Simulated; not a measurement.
System: Sn, space group Fd-3m (No. 227).

The cell holds 2 atoms.

Method: volume and cell lengths of one structure relaxed by several density functionals; plane waves with PAW datasets, Γ-centred k mesh. All runs: no spin polarisation.

occupations Gaussian; smearing width 0.1 eV.

The space group named is that of the starting cell.

What does the calculation give for the volume by functional? The cases: LDA; PBE+D3(BJ); PBE.

LDA gives 33.92 Å³/atom, PBE+D3(BJ) 35.53 Å³/atom and PBE 36.84 Å³/atom.

```csv
functional,volume (Å³/atom)
LDA,33.92
PBE+D3(BJ),35.53
PBE,36.84
```

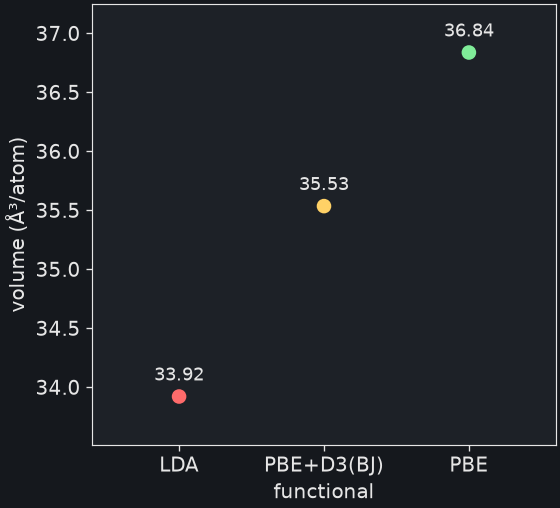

Timing: 3 of the runs behind this needed 14 to 25 s of wall time each, on one thread of Arm Neoverse V1 or Intel Xeon Platinum 8259CL (Skylake/Cascade Lake). Shared hosts; development build.
